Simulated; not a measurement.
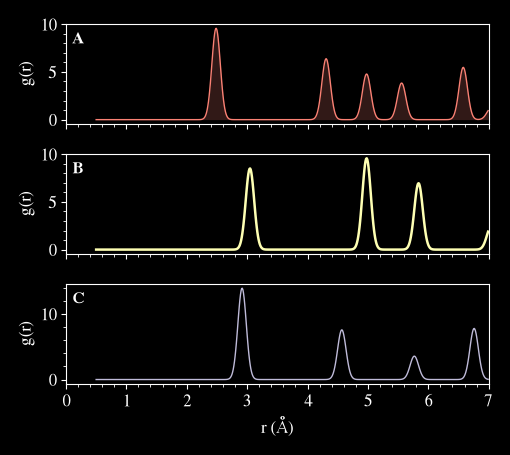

Element-resolved g(r), computed from the atomic positions of ScFe2, each distance broadened by a Gaussian of σ = 0.07 Å. It is based on a calculation's input that goes back to an entry of the Crystallography Open Database (an earlier step may have relaxed or displaced it).

```yaml
crystal:
  lattice:
    - [7.03900, 0.00000, 0.00000]
    - [0.00000, 7.03900, 0.00000]
    - [0.00000, 0.00000, 7.03900]
  atoms:
    - { symbol: Sc, position: [0.50000, 0.00000, 0.50000] }
    - { symbol: Sc, position: [0.25000, 0.25000, 0.25000] }
    - { symbol: Fe, position: [0.12500, 0.62500, 0.12500] }
    - { symbol: Fe, position: [0.12500, 0.87500, 0.37500] }
    - { symbol: Fe, position: [0.37500, 0.87500, 0.12500] }
    - { symbol: Fe, position: [0.37500, 0.62500, 0.37500] }
    - { symbol: Sc, position: [0.50000, 0.50000, 0.00000] }
    - { symbol: Sc, position: [0.25000, 0.75000, 0.75000] }
    - { symbol: Fe, position: [0.12500, 0.12500, 0.62500] }
    - { symbol: Fe, position: [0.12500, 0.37500, 0.87500] }
    - { symbol: Fe, position: [0.37500, 0.37500, 0.62500] }
    - { symbol: Fe, position: [0.37500, 0.12500, 0.87500] }
    - { symbol: Sc, position: [0.00000, 0.00000, 0.00000] }
    - { symbol: Sc, position: [0.75000, 0.25000, 0.75000] }
    - { symbol: Fe, position: [0.62500, 0.62500, 0.62500] }
    - { symbol: Fe, position: [0.62500, 0.87500, 0.87500] }
    - { symbol: Fe, position: [0.87500, 0.87500, 0.62500] }
    - { symbol: Fe, position: [0.87500, 0.62500, 0.87500] }
    - { symbol: Sc, position: [0.00000, 0.50000, 0.50000] }
    - { symbol: Sc, position: [0.75000, 0.75000, 0.25000] }
    - { symbol: Fe, position: [0.62500, 0.12500, 0.12500] }
    - { symbol: Fe, position: [0.62500, 0.37500, 0.37500] }
    - { symbol: Fe, position: [0.87500, 0.37500, 0.12500] }
    - { symbol: Fe, position: [0.87500, 0.12500, 0.37500] }
```

Question: The panels are unlabelled. Name the pair for each.

Answer: panel A is Fe–Fe (first distance 2.49 Å); panel B is Sc–Sc (first distance 3.05 Å); panel C is Sc–Fe (first distance 2.92 Å).

Question: Tabulate the first and second shells, merging distances less than 0.12 Å apart and averaging over sites.

Answer:
| pair | first shell (Å) | neighbours in it | second shell (Å) | neighbours in the second |
| --- | --- | --- | --- | --- |
| Fe–Fe | 2.49 | 6 Fe per Fe | 4.31 | 12 |
| Sc–Sc | 3.05 | 4 Sc per Sc | 4.98 | 12 |
| Sc–Fe | 2.92 | 12 Fe per Sc | 4.57 | 16 |

The run behind this (6 atoms in its input) took 76 s of wall time on 2 threads (processor not recorded). The program was a development build.
